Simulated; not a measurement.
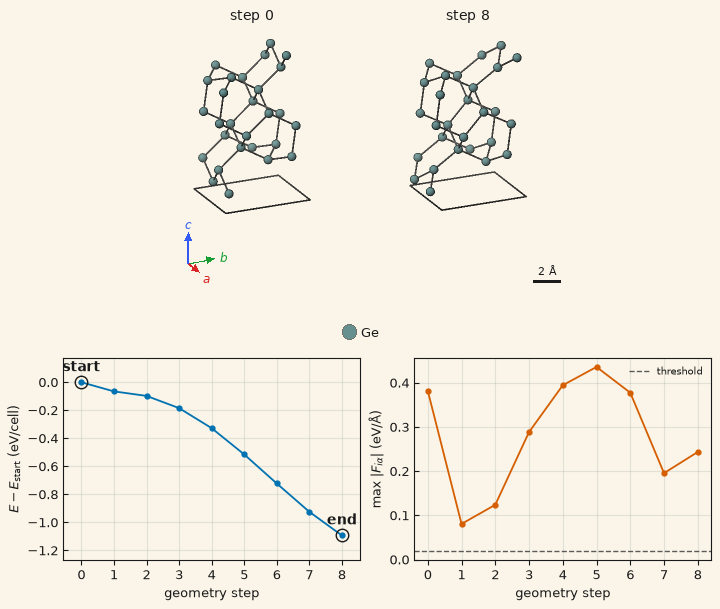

First and last geometry of a relaxation of a slab of composition Ge (cut from the P6_3/mmc phase), with the history of the run. A ball-and-stick model of the 2 × 1 repeat of the cell, outlined in the plane, without the vacuum, seen slightly off an axis.

Case: (1 0 1) slab, atoms relaxed. The slab is the (1 0 1) face of Ge.

The calculation used DFT PBEsol, scalar-relativistic, plane waves, PAW.

Input file:
```yaml
crystal:
  lattice:
    - [3.9969678637, 0.0, 0.0]
    - [-1.9984839318, 7.4494192467, 0.0]
    - [0.0, 0.0, 25.6026356809]
  atoms:
    - { symbol: Ge, position: [0.5606496139, 0.1212992279, 0.2929385901] }
    - { symbol: Ge, position: [0.0473066254, 0.0946132507, 0.3479078813] }
    - { symbol: Ge, position: [0.3152993319, 0.6305986638, 0.3678608551] }
    - { symbol: Ge, position: [0.9006131467, 0.8012262934, 0.3927034592] }
    - { symbol: Ge, position: [0.1686058532, 0.3372117065, 0.412656433] }
    - { symbol: Ge, position: [0.6552628647, 0.3105257293, 0.4676257241] }
    - { symbol: Ge, position: [0.9232555712, 0.8465111424, 0.487578698] }
    - { symbol: Ge, position: [0.508569386, 0.017138772, 0.512421302] }
    - { symbol: Ge, position: [0.7765620925, 0.5531241851, 0.5323742759] }
    - { symbol: Ge, position: [0.263219104, 0.5264382079, 0.587343567] }
    - { symbol: Ge, position: [0.5312118105, 0.062423621, 0.6072965408] }
    - { symbol: Ge, position: [0.1165256253, 0.2330512506, 0.6321391449] }
    - { symbol: Ge, position: [0.3845183319, 0.7690366637, 0.6520921187] }
    - { symbol: Ge, position: [0.8711753433, 0.7423506865, 0.7070614099] }
basis:
  ecutwfc: 420
kpoints:
  mp_grid: { grid: [9, 5, 1] }
hamiltonian:
  xc: pbesol
scf:
  occupations: { method: gaussian, width: 0.1 }
output:
  forces: true
  eigenvalues: true
  write_density: true
  write_potential: true
  elf: true
  volumetric_format: npy
relax:
  adjacent_minimum: "off"
  f_tol: 0.02
  max_steps: 60
efield:
  axis: 3
  dipole_correction: true
  ramp_width: 0.04
```

Run as
```bash
dft run input.yaml --threads 1 --pin off --max-ram 2560MiB --backend cpu --events-out ev --progress --plain --runs-dir out
```

What do the curves and the structures tell?

Answer. The run was cut off at its time limit before the relaxation converged, so the last structure is only a point on the way. After 8 geometry steps the energy has fallen by 1.093 eV per cell of the calculation. The largest force component goes from 0.38 to 0.24 eV/Å. The largest moves relative to the structure's centre, 1.22 Å, are those of Ge1 and Ge14. Ge14 goes at 78° to the normal (−c side). The cell doesn't change. Some distances before and after: Ge13–Ge14 2.452 → 2.501 Å, Ge10–Ge12 2.468 → 2.513 Å, Ge5–Ge6 2.452 → 2.488 Å, Ge4–Ge7 2.452 → 2.433 Å. Among the angles between lasting bonds that change: Ge11–Ge13–Ge14 109.8° → 85.6°, Ge10–Ge13–Ge14 109.2° → 125.4°, Ge12–Ge11–Ge13 109.8° → 100.3°.

Cost: the PBEsol relaxation behind this (14 atoms in its input) was stopped at its time limit after 66 min of wall time on one thread of AMD EPYC 7R43 (Zen 3), with a peak memory of 1.9 GiB. The host was shared, so the time is rough. The program was a development build.
